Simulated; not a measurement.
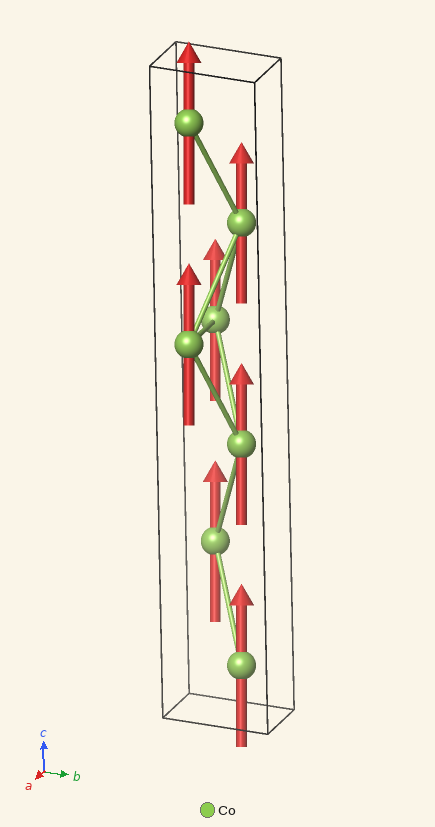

Shown here is a ball-and-stick view of the crystal, taken slightly off an axis. The lines enclose the cell (the run's own, in a reduced setting); boundary atoms appear with their images. Arrows are the site magnetic moments above 0.25 μB; longer means larger, and red and blue are up and down (without spin-orbit coupling the axis itself is arbitrary).

This is the state reached for Co. The numbers come from an electronic-structure code, DFT PBE, scalar-relativistic, plane waves, PAW, using a basis cut at 420 eV, k-points about 0.11 Å⁻¹ apart, Gaussian smearing of 0.15 eV, collinear spins.

### Describe the spin arrangement.

Ferromagnetic (within this cell). Site moments: 6 Co +1.7 μB. The net spin moment of the whole cell is 9.7 μB, including what lies between the atoms and on sites without an arrow.

The structure was taken from a structure listed in the Materials Project. The cell was then strained or its atoms displaced on purpose. An electronic-structure calculation with the program was run on it.

At this level of theory the cell isn't at rest (force components up to 1.2 eV/Å), so its distances can differ from those at equilibrium, the more so the softer the solid, and its magnetic state may change on relaxation.

Run time: the PBE single point behind this (6 atoms in its input) took 2.7 min on 2 threads of AMD EPYC 9R45 (Zen 5), with a peak memory of 4.3 GiB. The command was `dft run input.yaml --threads 2 --pin off --max-ram 5120MiB --backend cpu --events-out ev --progress --plain --runs-dir out`. The host was shared with other jobs. The program was a development build.
